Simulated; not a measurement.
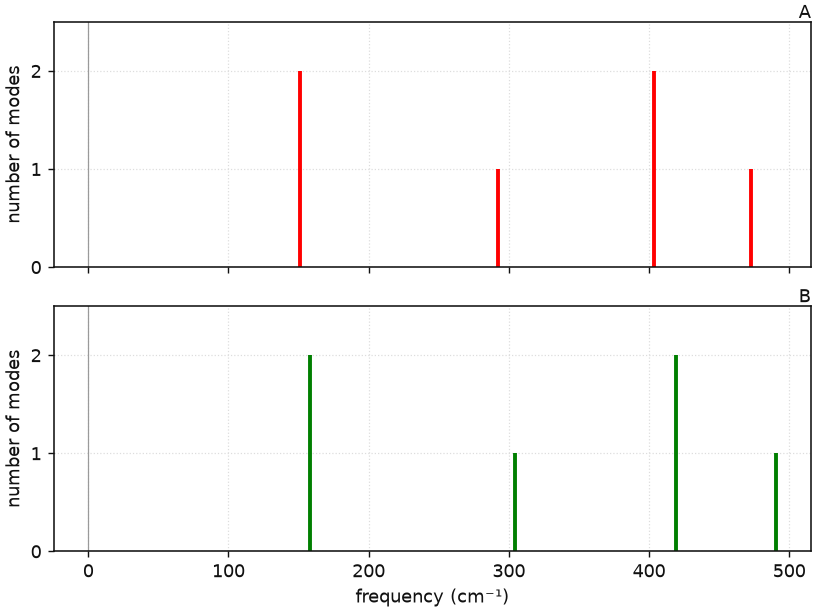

The figure compares two calculations of the zone-centre optical phonon frequencies (the three acoustic modes are left out). The first is for Ti₂O, space group P-3m1 (No. 164).

The given structure:
```cif
data_structure
_symmetry_space_group_name_H-M 'P 1'
_symmetry_Int_Tables_number 1
_cell_length_a 2.9793
_cell_length_b 2.9793
_cell_length_c 4.8112
_cell_angle_alpha 90.000
_cell_angle_beta 90.000
_cell_angle_gamma 120.000
_cell_volume 36.98
loop_
_atom_site_label
_atom_site_type_symbol
_atom_site_fract_x
_atom_site_fract_y
_atom_site_fract_z
_atom_site_occupancy
Ti1 Ti 0.66667 0.33333 0.26548 1
Ti2 Ti 0.33333 0.66667 0.73452 1
O1 O 0.00000 0.00000 0.00000 1
```

How it was computed, with an electronic-structure code: harmonic phonon frequencies at the zone centre with atoms at rest in the given cell, without the long-range term of polar modes, the three translations left out, imaginary frequencies are negative; plane waves with PAW datasets, Γ-centred k mesh. Level: PBE, no spin polarisation.

- wave cutoff: 420 eV
- k mesh: 18×18×10
- occupations: Fermi–Dirac
- smearing width: 0.15 eV
- pressure: 0 GPa
- phonon method: linear response

In the second, the cell is compressed by 2.0 % in volume, to 12.08 Å³/atom, with its shape relaxed.

### Which of A and B is the second calculation, and what did the change do?

B. The highest mode rises from 473.0 to 490.8 cm⁻¹ (+3.8 %) and the lowest optical mode rises from 151.0 to 158.0 cm⁻¹ (+4.6 %). The shift of the highest mode amounts to a Grüneisen parameter of 1.83.

For 12.33 Å³/atom, limits of the calculation: metal sensitive to the k mesh; no spin polarisation, a magnetic state may lie lower.

For 12.08 Å³/atom, limits of the calculation: bands taken in; metal sensitive to the k mesh; no spin polarisation, a magnetic state may lie lower.

Timing: of two timed runs behind this (PBE phonon), the shorter took 9.5 min of wall time and the longer 11 min, on one thread of AMD EPYC 7R43 (Zen 3) or Intel Xeon at 2.5 GHz (Skylake/Cascade Lake). Launch command: `dft run input.yaml --threads 1 --pin off --max-ram 3072MiB --backend cpu --events-out ev --progress --plain --runs-dir out`. The hosts were shared, and the program was a development build.
